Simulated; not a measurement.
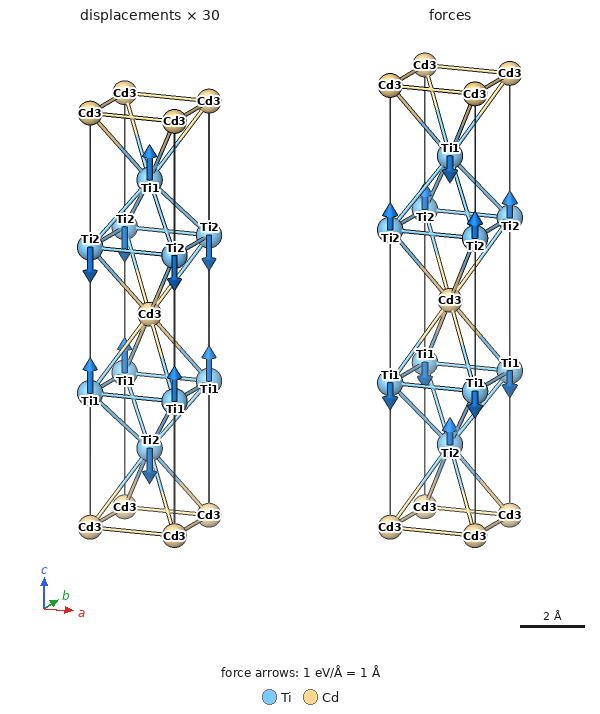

Left: a symmetric starting cell of Ti2Cd, with blue arrows for the displacements applied to it (without the part that the change of the cell carries along). Right: the displaced structure with the computed forces. Besides, the cell is strained by +6.7 % along c and +0.7 % across it (volume +8.1 %). Style: ball-and-stick. Shown: the conventional cell (2 times the calculation's cell), slightly off an axis. Lengths and directions refer to the drawn axes.

Theory: DFT LDA, scalar-relativistic, plane waves, PAW. Settings: plane-wave cutoff 420 eV; k-point mesh 20 × 20 × 20; occupations gaussian; smearing width 0.1 eV; no spin polarisation.

Describe the distortion and the response.

The Ti atoms are displaced by 0.04 Å relative to the cell: Ti2 0.04 Å along −c. No relaxation follows. The starting cell wasn't computed here and needn't be at equilibrium, so the pressure needn't be due to the change alone. Near-neighbour distances before and after: Ti–Ti 2.837 → 2.998 Å, Cd–Ti 3.112 → 3.211 Å, Ti–Ti 2.865 → 2.884 Å, Cd–Cd 2.865 → 2.884 Å. The space group stays I4/mmm (No. 139). The pressure is −14.1 GPa (not all of it need come from the change, since the unchanged cell can be under pressure at this level too). The principal stresses (compression positive) are −17.4 GPa along c and −12.5 GPa across it. The largest forces, 0.91 eV/Å, act on Ti1 and Ti2; on Ti2 it points along +c. The forces point straight back along the displacements (cosine −1.00).

Cost: the LDA single point behind this (3 atoms in its input) took 48 s of wall time on one thread (processor not recorded). The program was a development build.
